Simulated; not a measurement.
# Energy of Ti along a strain of the cell

System: Ti (R-3m, 1 atom in the cell).
Method: DFT, PBE, all-electron PAW with datasets made for the crystal, scalar-relativistic, no spin polarisation.

The 6 runs differ only in the geometry, by a strain of the cell at fixed fractional positions. Against run 4, the strain is εxx = −0.01 η, εxy = η, εxz = η, εyy = −0.01 η, εyz = η and εzz = −0.01 η. The structure derives from an entry of the Crystallography Open Database.

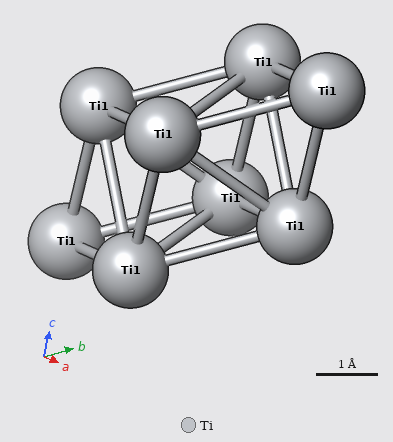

Figure 1. The structure of run 4 (ball-and-stick view of the reduced cell, seen slightly off an axis; atoms are numbered from 1 in the order of the input).

**Input of run 4**
```yaml
crystal:
  lattice:
    - [0.0203, 2.04015, 2.04015]
    - [2.04015, 0.0203, 2.04015]
    - [2.04015, 2.04015, 0.0203]
  atoms:
    - { symbol: Ti, position: [0.0, 0.0, 0.0] }
kpoints:
  mp_grid: { grid: [15, 15, 15] }
scf:
  occupations: { method: fermi_dirac, width: 0.05 }
hamiltonian:
  xc: pbe
  pseudopotentials: { kind: all_electron, datasets: crystal }
output:
  forces: true
  stress: true
  eigenvalues: true
  efg: { contact_densities: true }
```

Command:
```bash
dft run input.yaml --threads 1 --pin off --max-ram 3072MiB --backend cpu --events-out ev --progress --plain --runs-dir out
```

Run 2 differs from it as follows:
```diff
-    - [0.0203, 2.04015, 2.04015]
-    - [2.04015, 0.0203, 2.04015]
-    - [2.04015, 2.04015, 0.0203]
+    - [-0.0406, 2.0097, 2.0097]
+    - [2.0097, -0.0406, 2.0097]
+    - [2.0097, 2.0097, -0.0406]
```

**Results, with one run withheld**

```tsv
run	strain parameter η (%)	free energy per atom, from the lowest run given (meV)	pressure (GPa)
1	−1.9901	8.13	4.55
2	−1.4926	?	?
3	−0.9951	0.00	4.48
4	0.0000	0.01	4.47
5	0.4975	3.04	4.48
6	0.9951	8.05	4.53
```

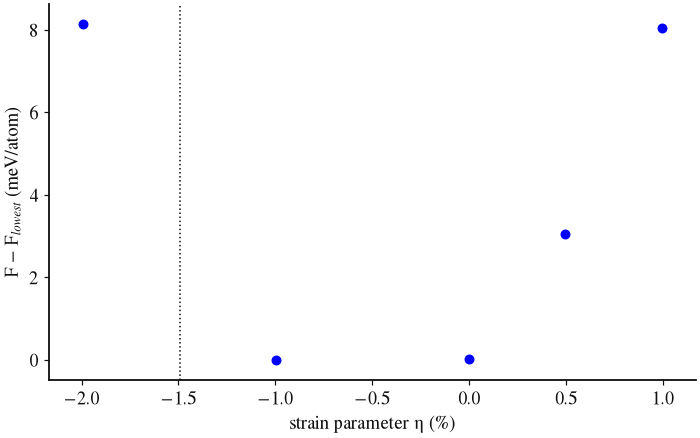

Figure 2. Free energy per atom of the runs given; the dotted line marks run 2.

Fit the runs given and predict run 2.

A cubic polynomial in the coordinate, fitted to the 5 runs given, misses them by under 0.01 meV per atom. With x = η + 0.2985, it reads F = −0.83908 + 1.6423 x + 4.07 x² − 0.020865 x³ (meV per atom). At run 2 it gives 3.04 meV per atom, and the run itself gives 3.00. The fit has its minimum at η = −0.4999 %.

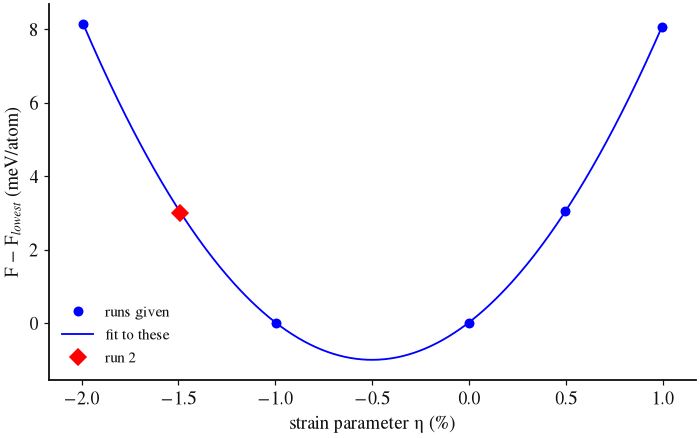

Figure 3. The fit and the withheld run.

**Output, shortened to warnings, some set-up lines, iterations and results (run 2)**
```
Basis set: ecut = 260 eV, 169 PW (Γ), exchange–correlation on 30×30×30 points (8 copies of the dense FFT grid, shifted against one another)
Symmetry: 12 space group operations
k-points: 344 of 3375
Initial density: superposition of atomic densities (neutral atoms: chi_scale 0, normalization atom)
[...]
SCF iter   1: F=—  HF=-23233.497136 eV  |F-HF|=—  |Δ(HF+E_count)|=         —  Δρ=6.11e-2  dr2=6.17e-1  ethr=1.55e-2  ⟨swp⟩=2.1  Hψ=14939  notcnv=0
SCF iter   2: F=—  HF=-23233.286626 eV  |F-HF|=—  |Δ(HF+E_count)|=   2.11e-1  Δρ=1.13e-2  dr2=1.14e-2  ethr=2.72e-4  ⟨swp⟩=2.8  Hψ=12787  notcnv=0  defer=37
SCF iter   3: F=—  HF=-23233.273970 eV  |F-HF|=—  |Δ(HF+E_count)|=   1.27e-2  Δρ=4.56e-3  dr2=1.43e-3  ethr=2.72e-4  ⟨swp⟩=3.0  Hψ=5678  notcnv=0  defer=6
SCF iter   4: F=—  HF=-23233.267055 eV  |F-HF|=—  |Δ(HF+E_count)|=   6.91e-3  Δρ=6.59e-4  dr2=4.12e-5  ethr=3.57e-5  ⟨swp⟩=2.5  Hψ=3517  notcnv=0  defer=7
SCF iter   5: F=—  HF=-23233.267405 eV  |F-HF|=—  |Δ(HF+E_count)|=   3.49e-4  Δρ=2.70e-4  dr2=7.43e-6  ethr=1.03e-6  ⟨swp⟩=2.9  Hψ=6378  notcnv=0  defer=4
SCF iter   6: F=—  HF=-23233.267406 eV  |F-HF|=—  |Δ(HF+E_count)|=   1.67e-6  Δρ=5.40e-5  dr2=2.83e-7  ethr=1.86e-7  ⟨swp⟩=2.3  Hψ=3332  notcnv=0  defer=3
SCF iter   7: F=-23233.267406 eV  HF=-23233.267406 eV  |F-HF|=1.88e-8  |Δ(HF+E_count)|=   7.75e-9  Δρ=1.40e-5  dr2=1.00e-8  ethr=7.07e-9  ⟨swp⟩=2.8  Hψ=3695  notcnv=0  defer=3
SCF 1 converged in 7 iterations: F = -23233.267407 eV  dr2 = 1.00e-8
  Residual-converged pass: ⟨swp⟩=4.3  Hψ=4603  notcnv=0  max |occ|·‖R‖ = 3.7e-6 eV (tolerance 3.7e-6 eV)  dr2=9.74e-9  dr2_onsite=7.21e-9  max |Δocc| = 5.1e-9
SCF converged after 7 iterations
Free energy (F): -23233.267407 eV
Harris-Foulkes:  -23233.267407 eV  (|F-HF|=1.88e-8)
Internal energy: -23233.254279 eV  (E = F + TS)
E sigma→0 (E₀):  -23233.260843 eV
Entropy (-TS):   -0.013127 eV (-13.127 meV/atom)
Past the cutoff: the bands carry plane waves up to 1.75 times it, of which those up to 1.5 times it add -0.000265 eV an atom, each by itself; the spheres take 0.000106 eV an atom off the energy for waves past 1.75 times it
By the cutoff:   a pressure is off by up to 0.006 GPa (1.2 times the spheres' own share and the shells' term, over an atom's volume, and 0.004 GPa: a bound that held against runs at twice the plane waves)
Past the cutoffs: a stress includes 0.0028 GPa for waves and charges beyond them, in addition to the slope of what the spheres take
In the spheres:  the bands' charges fall short by 8.1e-8 e at most (sound up to 1e-3), those of shells solved beside the bands by 1.5e-6 e (sound up to 5e-4)
Fermi energy:    14.303040 eV
--- Per-component energies (eV) ---
  E_band       = 50.707944
  E_kinetic    = 42.345461
  E_local      = -480.775939  (includes V_loc(G=0)·N_el)
  E_nonlocal   = 28.236490
  E_hartree    = 284.868109
  E_xc         = -52.861696
  E_vxc        = -57.641577  (∫ρ·V_xc dr)
  E_paw        = -23884.411001  (= ΣΔE_a)
  E_vpaw       = -2051.316593  (= ΣTr[D̂ρ^β])
  E_ewald      = -1170.781582
  E_smearing   = -0.013127  (= −TS)
  E_closure    = 2000.125879  (closes the sum)
  Σ components = -23233.267407   (vs F -23233.267407, Δ=0.00e0)
  The terms above E_closure are by the made datasets' own strengths, without shells solved beside the bands.
--- Forces (eV/Å), atoms counted from 1 ---
  atom   1  Ti    -0.00000000    -0.00000000    -0.00000000
  max |Σ_I F_I| component: 1.23e-32 eV/Å
--- Stress (GPa, compression-positive) ---
        4.497833       1.231391       1.231391
        1.231391       4.497833       1.231391
        1.231391       1.231391       4.497833
  P = ⅓ Tr σ = 4.4978 GPa (44.978 kbar)
  It holds what live shells' own plane waves past their cutoff add
--- PAW observables at the nuclei: V_zz in 10²¹ V/m², potentials from the cell's mean, atoms counted from 1 ---
  atom   1  Ti V_zz =    +0.923481   η = 0.0000   by run symmetry: allowed
            electrostatic potential = -2531.911833 V   contact ρ = 56839.260268 e/Å³
```

Run times: 6 timed runs behind this took 5.7 to 8.1 s of wall time each (median 6.9 s), on one thread of Arm Neoverse V2. The hosts were shared, and the program was a development build.
